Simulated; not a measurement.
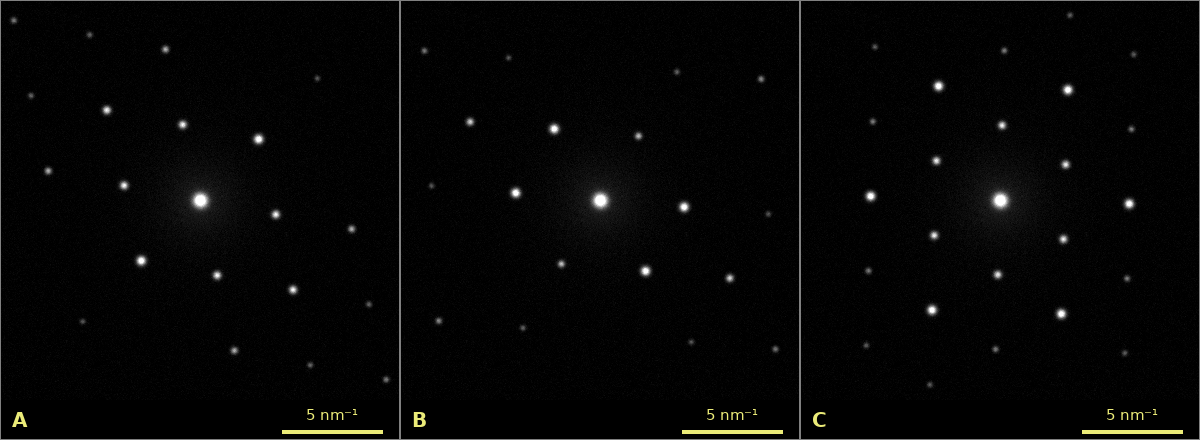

Kinematic zone-axis patterns, calculated for 120 keV electrons with B = 0.5 Å².

All three come from Li, space group P6_3/mmc (No. 194), a = 3.09 Å, c = 10.14 Å (hexagonal axes). Structure: the geometry relaxed with the program, DFT r2SCAN, scalar-relativistic, plane waves, PAW.

**Assign the zone axes [001], [201], [211] to A, B and C.**

A is [211]: centred rectangular net of 0 1 -1 at d = 2.59 Å and -1 1 1 at d = 2.59 Å, at 66.3°. B is [201]: centred rectangular net of 0 1 0 at d = 2.68 Å and 1 0 -2 at d = 2.37 Å, at 63.8°. C is [001]: hexagonal net of 1 -1 0 at d = 2.68 Å and 1 0 0 at d = 2.68 Å, at 60.0°.

Run time: the r2SCAN cell relaxation behind this (4 atoms in its input) took 68 s of wall time on one thread (processor not recorded). The program was a development build.
